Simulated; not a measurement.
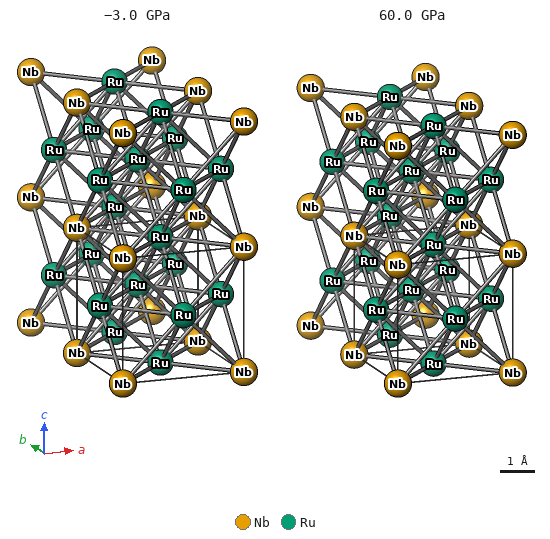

A crystal of NbRu3 (set up in Pm-3m), relaxed (cell and atoms) at several target pressures. The picture shows the first and the last member. Style: ball-and-stick. Shown: the cell of the calculation, repeated 1 × 2 × 2 with one cell outlined, slightly off an axis.

Computed with an electronic-structure code: DFT PBEsol, scalar-relativistic, plane waves, PAW. Settings: plane-wave cutoff 420 eV; k-point mesh 12 × 12 × 12; occupations gaussian; smearing width 0.1 eV; no spin polarisation; cell and atoms relaxed; force threshold 0.008 eV/Å.

| pressure (GPa) | volume (Å³/atom) | a (Å) |
| --- | --- | --- |
| −3.0 | 14.429 | 3.865 |
| 0.0 | 14.279 | 3.851 |
| 3.0 | 14.139 | 3.838 |
| 8.0 | ? | ? |
| 15.0 | 13.639 | 3.793 |
| 30.0 | 13.126 | 3.745 |
| 60.0 | 12.332 | 3.667 |

**Fill in the missing row.**

Murnaghan's form V = V₀(1 + B′P/B₀)^(−1/B′), with V₀ = 14.279 Å³ from the row at zero pressure, fits the other rows with B₀ = 297 GPa and B′ = 4.16 (largest miss 0.002 Å³). At 8.0 GPa it gives 14.279 × (1 + 4.16 × 8.0/297)^(−1/4.16) = 13.919 Å³ per atom. The calculation gives 13.918 Å³/atom (a = 3.818 Å). The estimate is 0.001 Å³/atom too high. From the first member to the last: Nb–Ru 2.733 → 2.593 Å, Ru–Ru 2.733 → 2.593 Å.

The whole series:

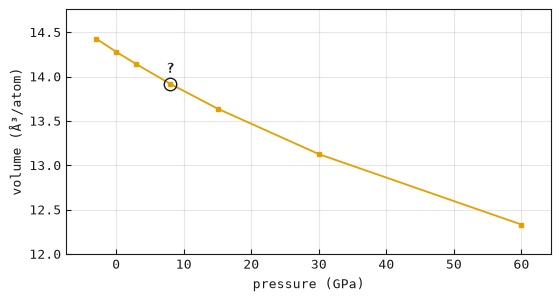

Whether another phase lies lower wasn't checked.

Run times: 7 of the runs behind this (inputs of 4 atoms) needed 35 to 54 s of wall time each (median 41 s), on one thread of Arm Neoverse V1 or Arm Neoverse V2. Among them: PBEsol cell relaxation, 43 s. Launch command: `dft run input.yaml --threads 1 --pin off --max-ram 2560MiB --backend cpu --events-out ev --progress --plain --runs-dir out`. The hosts were shared, so the times are rough. The program was a development build.
